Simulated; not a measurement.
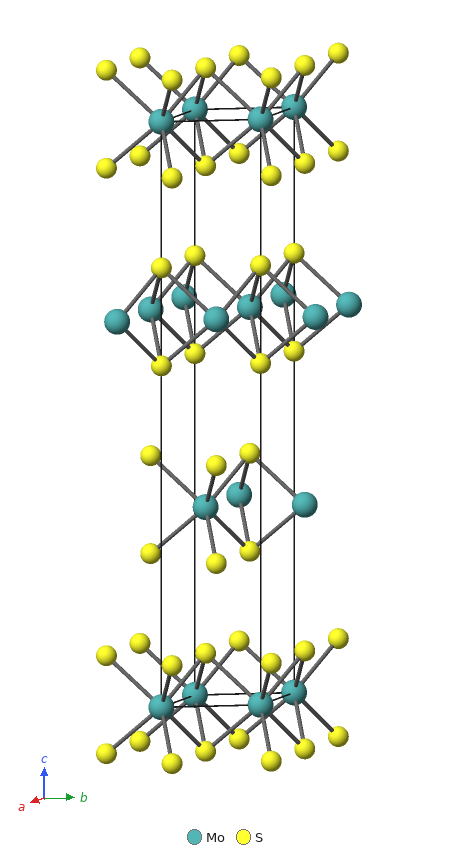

A ball-and-stick rendering, viewed slightly off an axis. One conventional unit cell is framed, with atoms on its boundary repeated. Bonded atoms from the next cells complete the picture.

MoS2, space group R3m (No. 160), a = 3.18 Å, b = 3.18 Å, c = 18.58 Å, α = 90.00°, β = 90.00°, γ = 120.00°.

Run with G0W0 on r2SCAN, plane waves, PAW and these settings: an energy cutoff of 500 eV, k-points about 0.38 Å⁻¹ apart, no spin polarisation.

### Classify it as metallic or gapped, with the value.

A semiconductor with a GW gap of 1.40 eV on the k-mesh; by the Kohn–Sham levels that the GW step starts from, with a gap of 1.03 eV, indirect; the smallest direct gap is 1.79 eV.

Starting structure: a structure listed in the Materials Project. Earlier steps of the study may have refined or changed the cell and positions. An electronic-structure calculation with the program was run on it.

Cost: the run behind this (3 atoms in its input) took 6.3 min of wall time on one NVIDIA H100 GPU, with 4 threads of AMD EPYC 7R13 (Zen 3). The host was shared, so the time is rough. The program was a development build.
